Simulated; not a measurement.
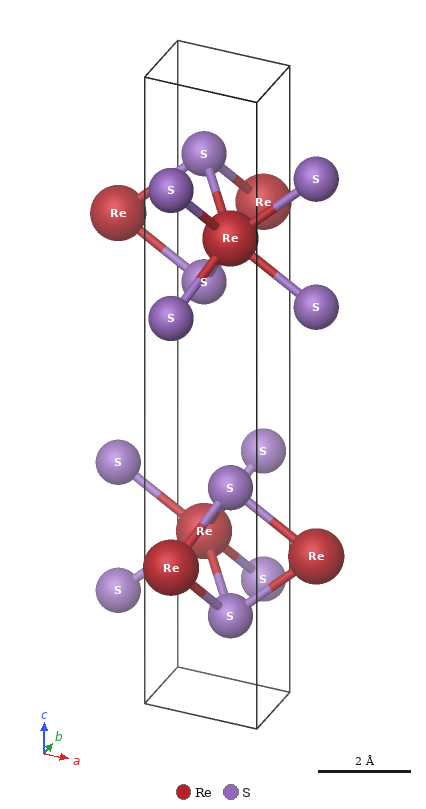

The image is a ball-and-stick drawing of a crystal, viewed slightly off an axis. Lines trace the edges of the conventional unit cell. Periodic images bonded to atoms of the box are shown as well. Cell: a = 3.317 Å, b = 3.317 Å, c = 14.085 Å, α = 90.00°, β = 90.00°, γ = 120.00°.

Characterise what is shown.

The formula is ReS2. It is primitive hexagonal, space group P6_3/mmc (No. 194). Prototype: 2H molybdenite (MoS₂) type. Content of the cell: 2 Re, 4 S (Z = 2). The Re atoms are each bonded to six S in a distorted trigonal prismatic arrangement at about 2.4 Å. S is coordinated by three Re in a trigonal pyramidal arrangement at about 2.4 Å. Some metal-metal contacts may not be counted. The contacts within bonding distance build ReS2 layers parallel to (001).

The structure was taken from a structure listed in the Materials Project, with elements exchanged, so it need not be a known form of the compound. The geometry comes from a coarse first relaxation with DFT PBE, scalar-relativistic, plane waves, PAW.

Time and hardware: the PBE cell relaxation behind this (6 atoms in its input) took 2.5 min of wall time on one thread of AMD EPYC (Zen 3), with a peak memory of 0.49 GiB. The host was shared, so the time is rough. The program was a development build.
